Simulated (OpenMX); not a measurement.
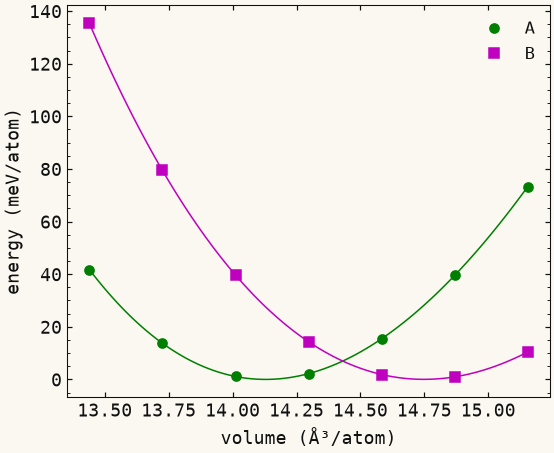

Plotted: energy against volume, with one curve for each functional, for Tc (space group P6_3/mmc). The labels are replaced by letters. In alphabetical order the cases are: LDA; PBE.

Computed with OpenMX 3.8.5: DFT in numerical atomic orbitals with pseudopotentials, no spin polarisation; energies at scaled volumes of the given cell, shape and fractions fixed, counted from the fit's minimum, third-order Birch-Murnaghan fit. All runs: no spin polarisation.

k mesh 11×11×7; occupations Fermi–Dirac; smearing width 0.05 eV.

Q: Which letter stands for which functional?

A: A: LDA; B: PBE.

Limits of the calculation: the atomic fractions, and in a volume scan the shape, are frozen while scaling, which makes layered, chain and framework solids too stiff.

Timing: 14 of the runs behind this (OpenMX; inputs of 2 atoms) took 2.8 to 3.6 min of wall time each (median 3.2 min), on one thread of Arm Neoverse N1 or Intel Xeon 6975P-C (Granite Rapids). The hosts were shared with other jobs, which can slow a run.
